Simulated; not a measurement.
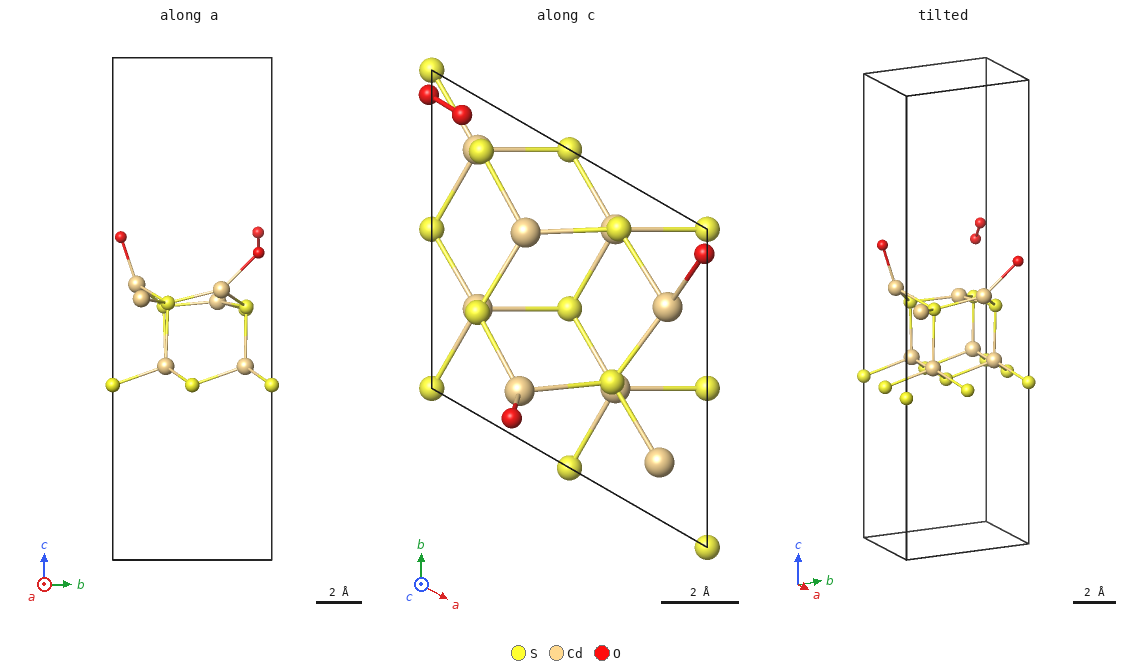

Structure drawing (ball-and-stick), viewed along the a axis, along the c axis and slightly off an axis. The frame is the simulation cell; atoms at its boundary are shown with their periodic copies. Cell: a = 8.275 Å, b = 8.275 Å, c = 22.635 Å, α = 90.00°, β = 90.00°, γ = 120.00°.

The compound is Cd₈S₈O₃. Counting shared atoms by their share gives 8 Cd, 8 S, 3 O, or 19 atoms. The contacts within bonding distance build Cd8S8O3 layers parallel to (001).

Its origin is a structure based on an entry of the Crystallography Open Database, from which, or from its relaxed cell, a slab was cut and an adsorbate added. The atoms were relaxed in a fixed cell with DFT PBE+D3(BJ), scalar-relativistic, plane waves, PAW, but for eight held in place.

Run time: the PBE+D3(BJ) relaxation behind this (19 atoms in its input) needed 3.9 min of wall time on 4 threads of Intel Xeon 6975P-C (Granite Rapids), with a peak memory of 3.4 GiB. The host was shared with other jobs. The program was a development build.
